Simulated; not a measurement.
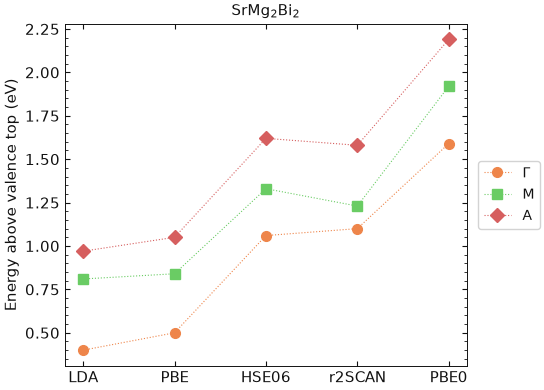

Lowest conduction level at each named k point, counted from the valence-band top at Γ, by several methods on one cell of SrMg₂Bi₂, space group P-3m1, 5 atoms in the cell, relaxed with r2SCAN; a = 4.817 Å, c = 7.988 Å (hexagonal axes). All runs are without spin-orbit coupling and carry no moments.

Question: Does HSE06 shift these levels rigidly from PBE?

Answer: The shifts are +0.56 eV at Γ, +0.49 eV at M and +0.57 eV at A, and at points that aren't plotted +0.55 eV (L), +0.52 eV (K) and +0.57 eV (H): over the named points that both runs hold, a spread of 0.08 eV on a mean of 0.54 eV, so one shift describes them well.

Question: How do the methods rank at Γ?

Answer: From low to high: LDA 0.40, PBE 0.50, HSE06 1.06, r2SCAN 1.10, PBE0 1.59 eV. Too close to rank are HSE06 against r2SCAN (different meshes and cutoffs).

Question: Do the methods agree on which of these conduction levels is lowest?

Answer: Yes: all put it at Γ.

```
method  program  Γ (eV)  M (eV)  A (eV)
   LDA  unnamed    0.40    0.81    0.97
   PBE  unnamed    0.50    0.84    1.05
 HSE06  unnamed    1.06    1.33    1.62
r2SCAN  unnamed    1.10    1.23    1.58
  PBE0  unnamed    1.59    1.92    2.19
```

Settings. LDA: built-in PAW set, 6×6×4 k mesh, 420 eV cutoff, fixed occupations. PBE: built-in PAW set, 6×6×4 k mesh, 420 eV cutoff, Fermi-Dirac smearing of 0.02 eV. HSE06: built-in PAW set, 6×6×2 k mesh, 420 eV cutoff, fixed occupations. r2SCAN: built-in PAW set, 6×6×4 k mesh, 500 eV cutoff, fixed occupations. PBE0: built-in PAW set, 6×6×2 k mesh, 420 eV cutoff, fixed occupations.

The cell comes from a database of computed structures, and whether it is the stable form of this composition wasn't checked. Spin-orbit coupling is left out, which matters for Bi. LDA, HSE06, r2SCAN and PBE0: the PAW data sets were made with another functional. HSE06 and PBE0: the k mesh is thin for exact exchange.

Wall time of the runs with 5 atoms in the input: LDA single point, 5 s; PBE band structure, 9 s; r2SCAN single point, 12 s; HSE06 single point, 2.9 min; PBE0 single point, 3 min. They ran on 4 threads of Arm Neoverse N1. Launch command: `dft run input.yaml --threads 4 --pin off --max-ram 5529MiB --backend cpu --events-out ev --progress --plain --runs-dir out`. The times give a sense of scale, and aren't a controlled comparison. The hosts were shared, and the program was a development build.
